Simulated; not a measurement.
Consider FeNi$_{3}$.

Space group Pmmn; the calculation finds a residual pressure of about −4 GPa at this fixed cell; spin-polarised. Net moment 9.0 μB in the 8-atom cell of the calculation; not all magnetic orders were tried. The cell comes from a database of computed structures, not from a measurement.

```cif
data_structure
_symmetry_space_group_name_H-M 'P 1'
_symmetry_Int_Tables_number 1
_cell_length_a 4.0332
_cell_length_b 4.9687
_cell_length_c 4.3129
_cell_angle_alpha 90.000
_cell_angle_beta 90.000
_cell_angle_gamma 90.000
_cell_volume 86.43
loop_
_atom_site_label
_atom_site_type_symbol
_atom_site_fract_x
_atom_site_fract_y
_atom_site_fract_z
_atom_site_occupancy
Fe1 Fe 0.50000 0.00000 0.16725 1
Fe2 Fe 0.00000 0.50000 0.83275 1
Ni1 Ni 0.00000 0.00000 0.82767 1
Ni2 Ni 0.50000 0.50000 0.17233 1
Ni3 Ni 0.50000 0.24655 0.66786 1
Ni4 Ni 0.00000 0.74655 0.33214 1
Ni5 Ni 0.00000 0.25345 0.33214 1
Ni6 Ni 0.50000 0.75345 0.66786 1
```

Computed with an electronic-structure code, DFT PBEsol, scalar-relativistic, plane waves, PAW.

**Which states lie at the band edges, or at the Fermi level if it is a metal?**

The calculation finds no gap at the Fermi level.
The states at the Fermi level: Ni 3d (75 %) and Fe 3d (15 %) by Löwdin projection on a minimal orbital set; in space Ni about 85 % and Fe about 15 %.

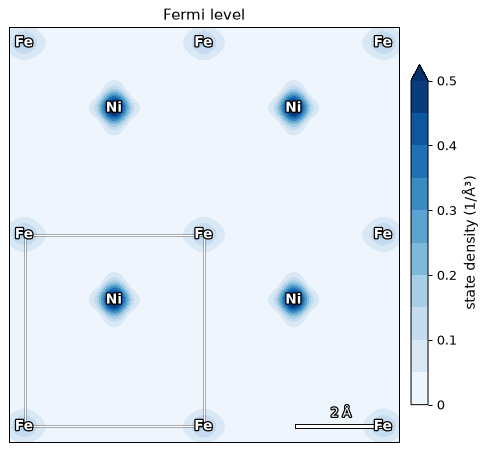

Computed densities of these states (window −0.25 to +0.25 eV about the Fermi level) on the (010) plane of the conventional cell.

In a PAW calculation such maps are meaningful between the atoms, not at the nuclei.

Time and hardware: of two timed runs behind this (inputs of 8 atoms), the shorter took 3 min of wall time and the longer 6.2 min, on 2 threads of Arm Neoverse N1. Launch command: `dft run input.yaml --threads 2 --pin off --max-ram 4096MiB --backend cpu --events-out ev --progress --plain --runs-dir out`. The hosts were shared, and the program was a development build.
